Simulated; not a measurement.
**CaGaSiH: 6 runs along one coordinate**

System: CaGaSiH (4 atoms in the cell).
Method: DFT r2SCAN, scalar-relativistic, plane waves, PAW, no spin polarisation.

The 6 runs differ only in the geometry, by a shift of atoms along one path in a fixed cell. The shift s is measured from run 4: Si3 moves along the Cartesian direction (0.00, 0.00, −1.00). The structure derives from an entry of the Crystallography Open Database.

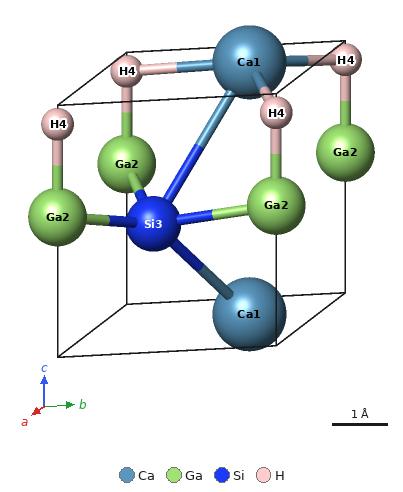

Figure 1. The structure of run 4 (ball-and-stick view of the cell of the calculation, seen slightly off an axis; atoms are numbered from 1 in the order of the input). An atom can appear more than once, as a periodic image.

### Input of run 4
```yaml
crystal:
  lattice:
    - [4.0911015028, 0.0, 0.0]
    - [-2.0455507514, 3.5429978309, 0.0]
    - [0.0, 0.0, 4.7628]
  atoms:
    - { symbol: Ca, position: [0.3333333333, 0.6666666667, 0.0] }
    - { symbol: Ga, position: [0.0, 0.0, 0.5568] }
    - { symbol: Si, position: [0.6666666667, 0.3333333333, 0.4441980264] }
    - { symbol: H, position: [0.0, 0.0, 0.925] }
basis:
  ecutwfc: 500
kpoints:
  mp_grid: { grid: [12, 12, 8] }
hamiltonian:
  xc: r2scan
scf:
  occupations: { method: gaussian, width: 0.05 }
output:
  forces: true
  stress: true
  eigenvalues: true
```

Command:
```bash
dft run input.yaml --threads 1 --pin off --max-ram 2560MiB --backend cpu --events-out ev --progress --plain --runs-dir out
```

Lattice vectors (Å) and fractional positions of run 4:
```
   4.091102    0.000000    0.000000
  -2.045551    3.542998    0.000000
   0.000000    0.000000    4.762800
Ca  0.333333  0.666667  0.000000
Ga  0.000000  0.000000  0.556800
Si  0.666667  0.333333  0.444198
H   0.000000  0.000000  0.925000
```

Run 2 differs from it as follows:
```diff
-    - { symbol: Si, position: [0.6666666667, 0.3333333333, 0.4441980264] }
+    - { symbol: Si, position: [0.6666666667, 0.3333333333, 0.4704430923] }
```

### Results, with one run withheld

```csv
run,shift s of Si3 (Å),"free energy per atom, from the lowest run given (meV)",pressure (GPa),gap on the mesh (eV),force along the path (eV/Å)
1,−0.1500,13.86,−0.56,0.53,0.611
2,−0.1250,?,?,?,?
3,−0.1000,7.15,−0.72,0.50,0.460
4,0.0000,0.00,−1.00,0.48,0.098
5,0.1500,8.65,−1.29,0.52,−0.585
6,0.2000,17.57,−1.35,0.55,−0.844
```

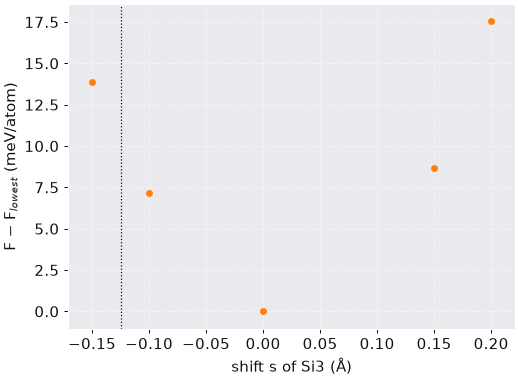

Figure 2. Free energy per atom of the runs given; the dotted line marks run 2.

Estimate the energy of run 2 from the others.

A cubic polynomial in the coordinate, fitted to the 5 runs given, misses them by at most 0.02 meV per atom. With x = s − 0.0200, it reads F = −0.26959 − 3.9413 x + 517.82 x² + 304.8 x³ (meV per atom). At run 2 it gives 10.26 meV per atom, and the run itself gives 10.27. The slope of the fit gives a force −dF/ds of 0.540 eV/Å along the path (summed over the atoms that move), and the printed forces give 0.538 eV/Å. The fit has its minimum at s = 0.0238 Å. The gap on the mesh lies between 0.48 eV (run 4) and 0.55 eV (run 6); run 2 has 0.51 eV. These are gaps of this functional on this mesh, which can miss the band edges; they aren't the measured gap.

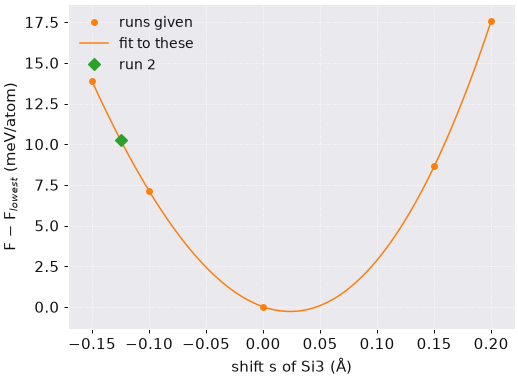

Figure 3. The fit and the withheld run.

### Output, shortened to warnings, some set-up lines, iterations and results (run 2)
```
Basis set: ecut = 500 eV, 1763 PW (Γ), exchange–correlation on 120×120×144 points (64 copies of the dense FFT grid, shifted against one another)
Symmetry: 6 space group operations
k-points: 131 of 1152 (time reversal used)
Initial density: superposition of atomic densities (neutral atoms: chi_scale 0, normalization atom), corrected by the library's trained network
[...]
SCF iter   1: F=—  HF=-6268.708164 eV  |F-HF|=—  |Δ(HF+E_count)|=         —  Δρ=7.36e-3  dr2=3.63e-2  dr2_τ=1.16e-2  ethr=1.77e-3  ⟨swp⟩=7.5  Hψ=14303  notcnv=0
SCF iter   2: F=—  HF=-6268.757923 eV  |F-HF|=—  |Δ(HF+E_count)|=   4.98e-2  Δρ=3.07e-3  dr2=7.61e-3  dr2_τ=1.22e-4  ethr=1.30e-4  ⟨swp⟩=2.3  Hψ=5379  notcnv=0
SCF iter   3: F=—  HF=-6268.756709 eV  |F-HF|=—  |Δ(HF+E_count)|=   1.21e-3  Δρ=1.79e-3  dr2=2.33e-3  dr2_τ=3.59e-5  ethr=2.72e-5  ⟨swp⟩=2.0  Hψ=4190  notcnv=0
SCF iter   4: F=—  HF=-6268.756634 eV  |F-HF|=—  |Δ(HF+E_count)|=   7.44e-5  Δρ=3.75e-4  dr2=8.20e-5  dr2_τ=7.16e-6  ethr=8.32e-6  ⟨swp⟩=2.9  Hψ=4657  notcnv=0
SCF iter   5: F=—  HF=-6268.756660 eV  |F-HF|=—  |Δ(HF+E_count)|=   2.61e-5  Δρ=9.38e-5  dr2=8.97e-6  dr2_τ=2.29e-7  ethr=2.93e-7  ⟨swp⟩=3.0  Hψ=4192  notcnv=0
SCF iter   6: F=—  HF=-6268.756663 eV  |F-HF|=—  |Δ(HF+E_count)|=   2.53e-6  Δρ=1.86e-5  dr2=2.69e-7  dr2_τ=1.08e-8  ethr=3.20e-8  ⟨swp⟩=2.4  Hψ=3434  notcnv=0
SCF iter   7: F=-6268.756663 eV  HF=-6268.756663 eV  |F-HF|=9.32e-9  |Δ(HF+E_count)|=   1.52e-7  Δρ=4.52e-6  dr2=1.75e-8  dr2_τ=2.69e-10  ethr=3.57e-10  ⟨swp⟩=5.2  Hψ=11396  …
SCF 1 converged in 7 iterations: F = -6268.756663 eV  dr2 = 1.75e-8
SCF converged after 7 iterations
Free energy (F): -6268.756663 eV
Harris-Foulkes:  -6268.756663 eV  (|F-HF|=9.32e-9)
Internal energy: -6268.756663 eV  (E = F + TS)
E sigma→0 (E₀):  -6268.756663 eV
Fermi energy:    8.167697 eV
--- Per-component energies (eV) ---
  E_band       = -206.769474
  E_kinetic    = 447.490752
  E_local      = -2912.570973  (includes V_loc(G=0)·N_el)
  E_nonlocal   = 514.606698
  E_hartree    = 1264.661844
  E_xc         = -260.667096
  E_vxc        = -317.088225  (∫ρ·V_xc dr)
  E_paw        = -3385.663714  (= ΣΔE_a)
  E_vpaw       = -485.880775  (= ΣTr[D̂ρ^β])
  E_aug_tail   = -0.000499  (compensation charges beyond the density's cutoff)
  E_vtau       = 17.349704  (kinetic-family band-sum trace: ∫τ·v_τ [+ j·A + Jᵃ·Aᵃ] dr)
  E_ewald      = -1935.663507
  E_core_change = -0.950168  (= ΣΔE_core)
  E_smearing   = -0.000000  (= −TS)
  E_closure    = -0.000000  (closes the sum)
  Σ components = -6268.756663   (vs F -6268.756663, Δ=0.00e0)
--- Forces (eV/Å), atoms counted from 1 ---
  atom   1  Ca     0.00000000     0.00000000     0.17175454
  atom   2  Ga     0.00000000     0.00000000     0.21948026
  atom   3  Si     0.00000000     0.00000000    -0.53797709
  atom   4  H      0.00000000     0.00000000     0.14675356
  max |Σ_I F_I| component: 1.13e-5 eV/Å
--- Stress (GPa, compression-positive) ---
       -0.887436       0.000000      -0.000000
        0.000000      -0.887436      -0.000000
        0.000000       0.000000      -0.161639
  P = ⅓ Tr σ = -0.6455 GPa (-6.455 kbar)
```

Time and hardware: 6 timed runs behind this (r2SCAN single point; inputs of 4 atoms) took 43 to 44 s of wall time each (median 43 s), on one thread of Arm Neoverse V1. The hosts were shared with other jobs. The program was a development build.
